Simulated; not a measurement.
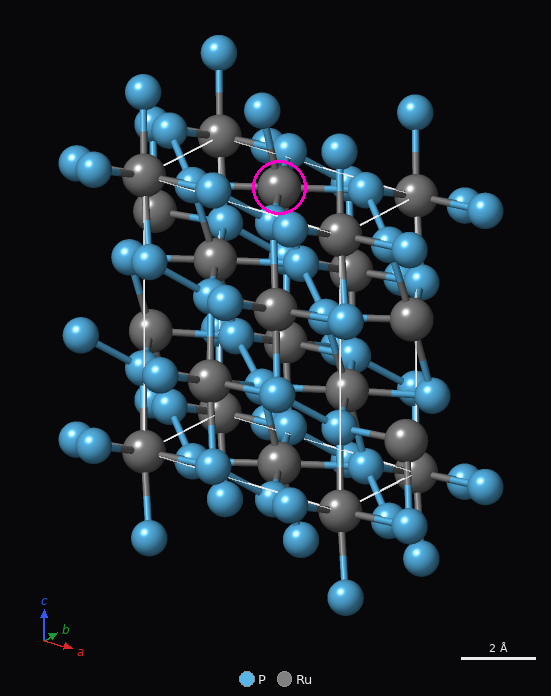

We look at a ball-and-stick model of the crystal slightly off an axis. One unit cell is framed, with atoms on its boundary repeated. Atoms of adjacent cells appear where they bond to atoms in the box.

The box has a = 5.87 Å, b = 5.89 Å, c = 7.69 Å, α = 90.00°, β = 102.41°, γ = 90.00°.

Bonding distances used: P–P up to 2.48 Å, P–Ru up to 2.94 Å (cut-off distances).

The composition is P₂Ru.

Question: What lies around P?

Answer: Three Ru and one P (about 2.3 to 2.4 Å to Ru, 2.2 to 2.3 Å to P).

Question: What is the environment of the ringed atom?

Answer: It is a ruthenium atom, bonded to six P in a distorted octahedral arrangement at about 2.3 to 2.4 Å.

Question: In how many dimensions do the bonds extend?

Answer: The bonds build a three-dimensional framework.

The model was built from a structure as deposited in the Crystallography Open Database. The cell is a frame of a molecular-dynamics run on it. A calculation with the program used it as input.

At this level of theory the cell isn't at rest (force components up to 1.0 eV/Å), so its distances can differ from those at equilibrium, the more so the softer the solid.
